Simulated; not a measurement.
System: NbSb2, space group C2/m, 6 atoms in the cell.

```
Nb Sb
1.0
     5.11412   -1.80756    0.00387
     5.11412    1.80756    0.00387
    -4.16547    0.00000    7.19120
Nb Sb
2 4
Direct
  0.84852 0.84852 0.31026
  0.15148 0.15148 0.68974
  0.14851 0.14851 0.03542
  0.85149 0.85149 0.96458
  0.59502 0.59502 0.38701
  0.40498 0.40498 0.61299
```

Level of theory: DFT PBEsol, scalar-relativistic, plane waves, PAW, no spin polarisation, 10×10×6 k mesh, 420 eV cutoff, Gaussian smearing of 0.1 eV.

What Bader charges does it give?

The Bader charges are Nb +0.78 e and Sb from −0.50 to −0.27 e. Electrons move from Nb to Sb, 1.6 e a cell. The charges of the Sb atoms differ by up to 0.23 e, so they sit on unlike sites.

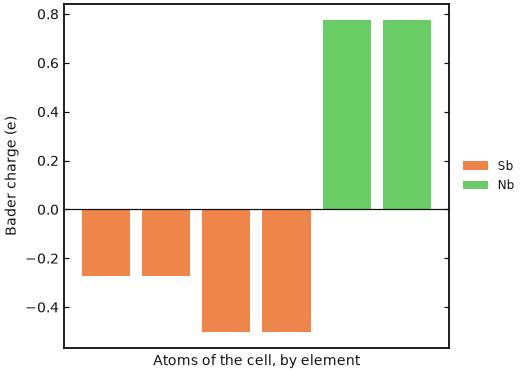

Bader charges of the atoms (positive: electrons lost).

A run of the PBEsol single point behind this (6 atoms in its input) took 90 s of wall time on 2 threads of Intel Xeon 6975P-C (Granite Rapids), with a peak memory of 2.3 GiB. The host was shared, so the time is rough. The program was a development build.
